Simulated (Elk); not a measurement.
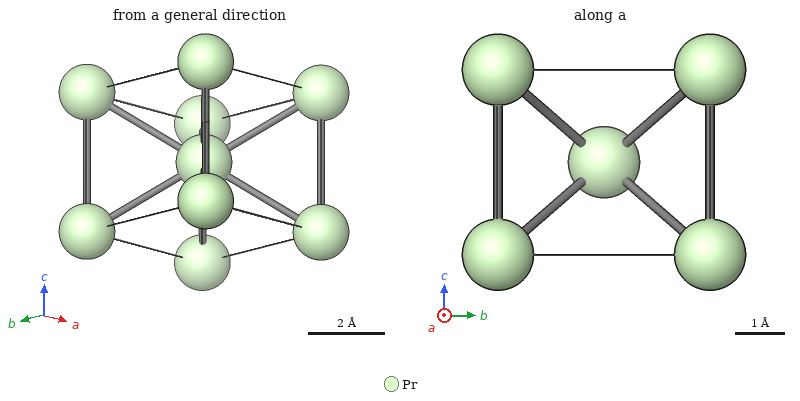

The figure gives a ball-and-stick picture of the atoms, viewed from a general direction and along the a axis. Atoms at the boundary of the conventional unit cell (the box) are drawn once for each face, edge or corner they touch.

Question: How many atoms make up the cell?

Answer: 2 (praseodymium), counting shared atoms by their share.

Question: Which Bravais lattice does it have?

Answer: Body-centred tetragonal.

Question: What is the Hermann-Mauguin symbol of the space group?

Answer: I4/mmm (No. 139), with Pr on 2a.

Question: What kind of network do the bonds form?

Answer: The bonds build a three-dimensional framework.

Its origin is a structure listed in the Materials Project. The cell was then strained or its atoms displaced on purpose. It was run through Elk as a DFT input.

Run time: the Elk run behind this took 2.6 min of wall time on one thread (processor not recorded).
